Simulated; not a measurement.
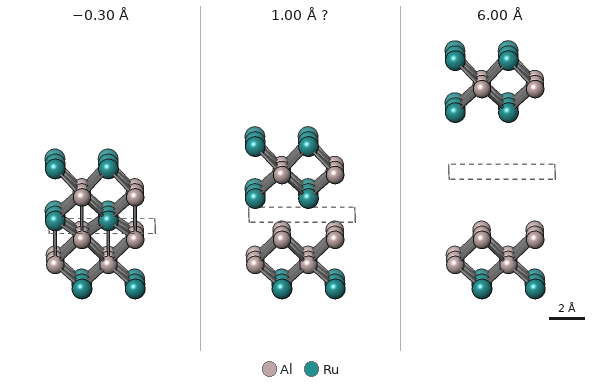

A scan of solid Al₃Ru₂ (I4/mmm): the crystal is pulled apart rigidly along the normal of the (0 0 1) plane of the conventional cell, at a cut between a plane of Al below and one of Ru above, 1.26 Å apart. One cut stands in each cell, which starts 14.3 Å high; nothing is relaxed, and the dashed outline marks the cut. The picture is a ball-and-stick view of the layers on both sides of the cut, seen from the side, nearly along the cut plane.

Computed with DFT r2SCAN, scalar-relativistic, plane waves, PAW. Settings: plane-wave cutoff 500 eV; k-point mesh 15 × 15 × 4; occupations gaussian; smearing width 0.15 eV; no spin polarisation. Energies (free energies at the smearing named) are counted from the relaxed crystal.

```csv
opening (Å),ΔE per area (J/m²)
−0.30,1.05
0.00,0.00
0.50,1.46
1.00,?
2.00,6.73
3.00,7.59
6.00,7.84
```

Q: One row is withheld. What is its energy?

A: A straight line between the two neighbours gives 3.22 J/m². A cubic through the four nearest rows (0.00, 0.50, 2.00, 3.00) gives, with Lagrange weights, (−0.3333)(0.00) + (1.0667)(1.46) + (0.3333)(6.73) + (−0.0667)(7.59) = 3.29 J/m². The calculation gives 3.81 J/m², so the cubic is 0.52 J/m² too low and the straight line 0.59 J/m² too low, as the curve bends downwards here.

The whole profile:

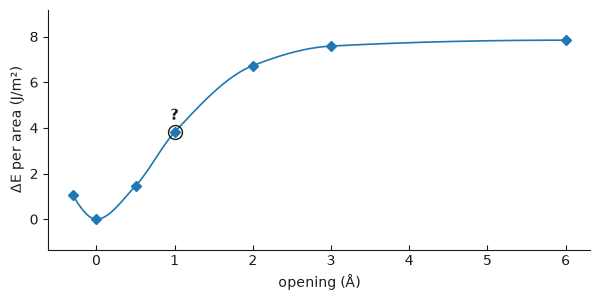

Run times: 7 of the runs behind this (r2SCAN single point; inputs of 10 atoms) took 37 to 77 s of wall time each (median 71 s), on 2 threads of Arm Neoverse V2. Launch command: `dft run input.yaml --threads 2 --pin off --max-ram 5120MiB --backend cpu --events-out ev --progress --plain --runs-dir out`. The hosts were shared with other jobs. The program was a development build.
